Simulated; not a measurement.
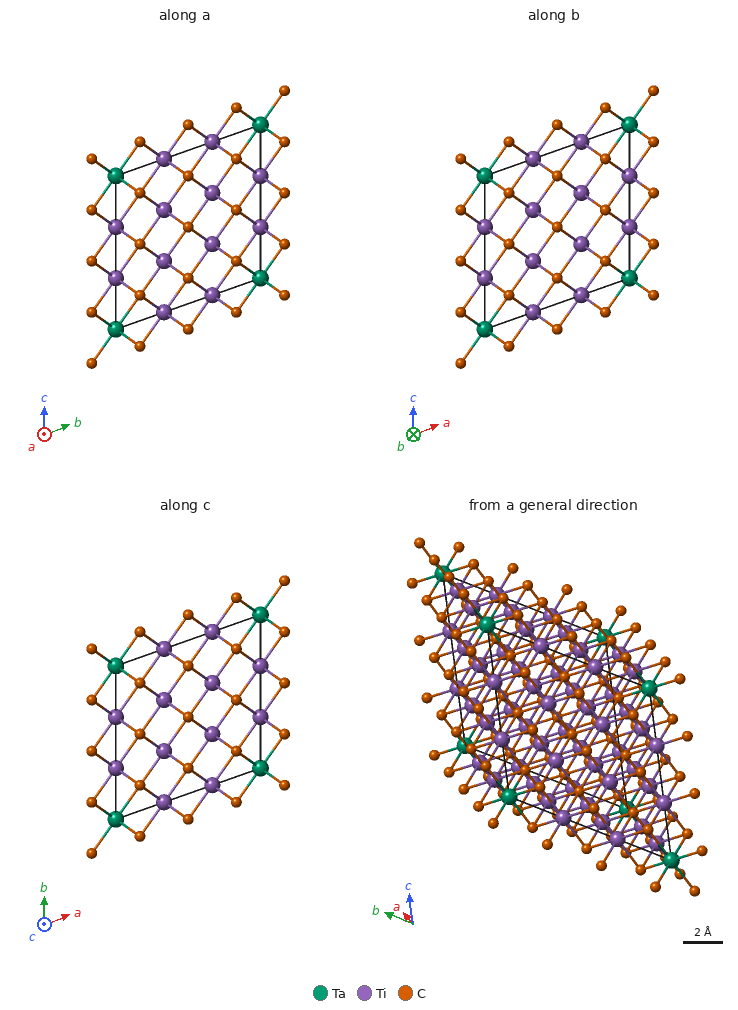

Ball-and-stick representation of a periodic structure, projected along the a axis, along the b axis, along the c axis and from a general direction. The parallelepiped is the simulation cell. Some atoms of the next cells are drawn as well.

Cell parameters: a = 9.16 Å, b = 9.16 Å, c = 9.16 Å, α = 60.00°, β = 60.00°, γ = 60.00°.

Pairs joined by sticks: C–Ta up to 3.20 Å, C–Ti up to 2.72 Å (cut-off distances).

The composition is TaTi26C27.

Question: Give the crystal system and centring.

Answer: Face-centred cubic.

Question: Give the coordination environment of Ta.

Answer: Each Ta has six C in an octahedral arrangement at about 2.2 Å. Not all metal-metal contacts are counted.

Question: What are the neighbours of Ti?

Answer: Six C in an octahedral arrangement at about 2.2 Å. Not all metal-metal contacts are counted.

Question: Does the bonding give isolated units, chains, sheets or a framework?

Answer: The bonds build a three-dimensional framework.

The model was built from a structure as deposited in the Crystallography Open Database, repeated into a supercell with a point defect put in. Earlier steps of the study may have refined or changed the cell and positions. The program was used for an electronic-structure calculation on it.

At this level of theory the cell isn't at rest (compressed, at 6 GPa), so its distances can differ from those at equilibrium, the more so the softer the solid.

Timing: the run behind this (54 atoms in its input) took 61 s of wall time on one thread of Intel Xeon Platinum 8259CL (Skylake/Cascade Lake). Launch command: `dft run input.yaml --threads 1 --pin off --max-ram 3072MiB --backend cpu --events-out ev --progress --plain --runs-dir out`. The host was shared, so the time is rough. The program was a development build.
